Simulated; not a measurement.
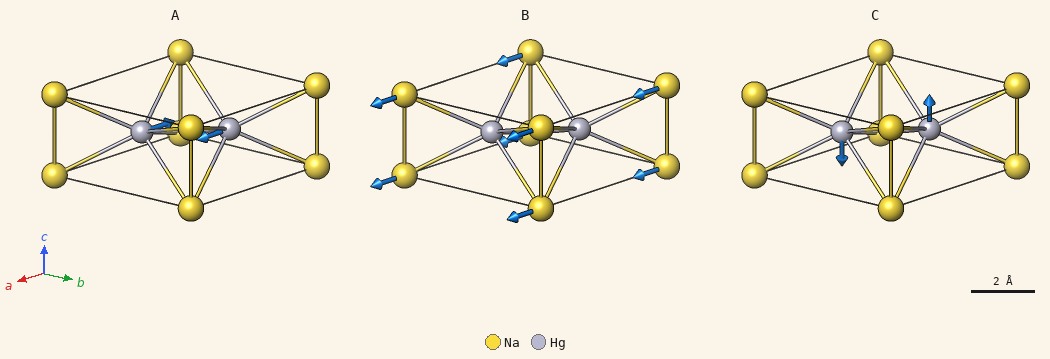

Three optical modes of a crystal of NaHg$_{2}$ relaxed at 6 GPa at the zone centre, in no order (one member of each degenerate set). The blue arrows give the relative displacements of the atoms. A ball-and-stick model of the cell of the calculation, seen from a free direction.

Theory: DFT PBEsol, scalar-relativistic, plane waves, PAW. Set-up: plane-wave cutoff 420 eV; k-point mesh 12 × 12 × 14; occupations fermi dirac; smearing width 0.15 eV; target pressure 6 GPa; no spin polarisation.

The frequencies depend somewhat on the k-mesh and the smearing.

> Rank the modes by frequency, softest first.

C (31 cm⁻¹), A (120 cm⁻¹), B (171 cm⁻¹). C, B₁g: The Na atoms stay at rest; all motion is along c; atoms of one kind move against one another, with no net shift of their sublattice. A, E₂g: The Na atoms stay at rest; all motion is along a; atoms of one kind move against one another, with no net shift of their sublattice. B, E₁u: The Na sublattice moves against the Hg sublattice, along a; the kinetic energy is shared as Na 95 %, Hg 5 %. The crystal is metallic in this run.

Run time: a run of the PBEsol phonon calculation behind this took 4.9 min (wall time) on one thread of Arm Neoverse V1, with a peak memory of 1.6 GiB. The command was `dft run input.yaml --threads 1 --pin off --max-ram 3072MiB --backend cpu --events-out ev --progress --plain --runs-dir out`. The host was shared, and the program was a development build.
